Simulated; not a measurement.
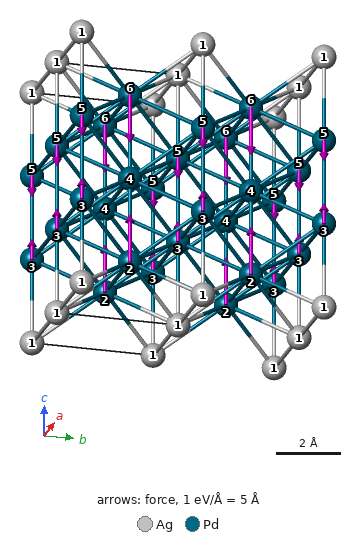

Starting geometry of crystalline AgPd5 (set up in Pmmm) with the computed forces as purple arrows. A ball-and-stick model of the cell of the calculation, repeated 2 × 2 × 1 with one cell outlined, seen from a free direction.

Case: superlattice of 1 and 5 planes along [1 1 0].

Method: DFT PBE, scalar-relativistic, plane waves, PAW.

Input file:
```yaml
crystal:
  lattice:
    - [2.8117395525, 0.0, 0.0]
    - [0.0, 3.976400209, 0.0]
    - [0.0, 0.0, 8.4352186574]
  atoms:
    - { symbol: Ag, position: [0.0, 0.0, 0.0] }
    - { symbol: Pd, position: [0.5, 0.5, 0.1666666667] }
    - { symbol: Pd, position: [1.0, 0.0, 0.3333333333] }
    - { symbol: Pd, position: [0.5, 0.5, 0.5] }
    - { symbol: Pd, position: [1.0, 0.0, 0.6666666667] }
    - { symbol: Pd, position: [0.5, 0.5, 0.8333333333] }
basis:
  ecutwfc: 420
kpoints:
  mp_grid: { grid: [12, 10, 4] }
hamiltonian:
  xc: pbe
scf:
  occupations: { method: gaussian, width: 0.1 }
output:
  forces: true
  stress: true
  eigenvalues: true
  populations: true
relax:
  adjacent_minimum: "off"
  f_tol: 0.01
  max_steps: 45
  cell: { stress_tol: 0.05 }
```

Run as
```bash
dft run input.yaml --threads 2 --pin off --max-ram 5120MiB --backend cpu --events-out ev --progress --plain --runs-dir out
```

**What follows when this structure is relaxed?**

It isn't relaxed: the largest force vector, on Pd atoms, is 0.32 eV/Å. The atoms end up moving mostly along the starting forces (cosine between the two patterns 1.00). After 3 accepted moves (4 points after the start) the energy has fallen by 2.6 meV per atom. Largest force component: 0.32 eV/Å at the start, 0.0023 eV/Å at the end. Pressure: −0.38 GPa at the start and 0.03 GPa at the end. At 1 point the geometry stayed and the basis and grid were re-selected for the new cell (energy shift of less than 0.05 meV per atom at most each time). The largest moves relative to the cell, 0.039 Å, are those of Pd2 and Pd6. Pd6 goes along −c. Ag stays in place. The volume changes by −0.2 %, with a 2.812 → 2.807 Å (−0.2 %), b 3.976 → 3.971 Å (−0.1 %), c 8.435 → 8.443 Å (+0.1 %). Near-neighbour distances that change, for instance: Pd2–Pd6 2.812 → 2.893 Å, Pd2–Pd4 2.812 → 2.775 Å, Pd3–Pd5 2.812 → 2.778 Å, Ag1–Pd2 2.812 → 2.829 Å. The space group stays Pmmm (No. 47).

Time and hardware: the PBE cell relaxation behind this (6 atoms in its input) took 70 s on 2 threads of Intel Xeon Platinum 8488C (Sapphire Rapids), with a peak memory of 0.86 GiB. The host was shared, so the time is rough. The program was a development build.
